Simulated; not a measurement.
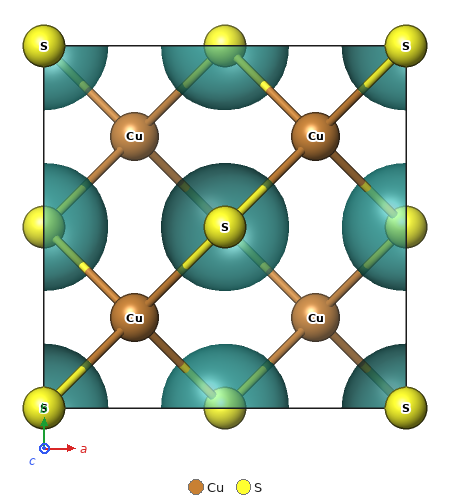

Figure 1: CuS. Density of the Kohn–Sham states from −13.9 to −12.3 eV about the Fermi level (a separate group of bands (semicore or deep states)), scaled to one electron a cell: teal surface at 0.1 1/Å³, in the conventional cell seen along the c axis.

Space group F-43m. The cell comes from a database of computed structures, not from a measurement.

All numbers below come from DFT PBEsol, scalar-relativistic, plane waves, PAW.

In a PAW calculation such maps are meaningful between the atoms, not at the nuclei.

Input

```
crystal:
  lattice:
    - [0.0, 2.5800301133, 2.5800301133]
    - [2.5800301133, 0.0, 2.5800301133]
    - [2.5800301133, 2.5800301133, 0.0]
  atoms:
    - { symbol: Cu, position: [0.25, 0.25, 0.25] }
    - { symbol: S, position: [0.0, 0.0, 0.0] }
basis:
  ecutwfc: 420
  fft_grid_basis: typed
kpoints:
  mp_grid: { grid: [10, 10, 10] }
hamiltonian:
  xc: pbesol
  pseudopotentials: { kind: paw }
scf:
  occupations: { method: gaussian, width: 0.05 }
  n_extra_bands: 6
output:
  forces: true
  stress: false
  eigenvalues: true
  bader: false
  write_density: false
  volumetric_format: npy
  band_densities:
    - { e_range: [-0.25, 0.25] }
    - { e_range: [-1.2, 0.0] }
    - { e_range: [0.0, 1.2] }
    - { e_range: [-2.87, 1.35] }
    - { e_range: [-5.77, -3.64] }
    - { e_range: [-13.94, -12.34] }
  dos:
    e_range: [-30, 8]
    de: 0.02
    method: { smearing: { sigma: 0.03, scheme: gaussian } }
    projected: { site_lists: { Cu: [Cu], S: [S] } }
checkpoint:
  read: start.run
  write: ck
  compress: false
  write_wavefunctions: false
  write_every: 100000
```

Command:

```sh
dft run input.yaml --threads 1 --pin off --max-ram 2560MiB --backend cpu --events-out ev --progress --plain --runs-dir out
```

The picture shows the conventional cell (a = 5.16 Å, b = 5.16 Å, c = 5.16 Å, α = 90.00°, β = 90.00°, γ = 90.00°).

Q: Describe these states.

A: Projected on a minimal set of atomic orbitals (Löwdin), they are S 3s (80 %) and Cu 4s (10 %).
In space (atomic cells sized by Bader volumes) the density divides as S about 90 % and Cu about 10 %.
The group holds 2 electrons when full, in the cell of the calculation (2 atoms).

Of two timed runs behind this (inputs of 2 atoms), the shorter needed 4.9 s of wall time and the longer 30 s, on one thread of Arm Neoverse N1. The hosts were shared, and the program was a development build.
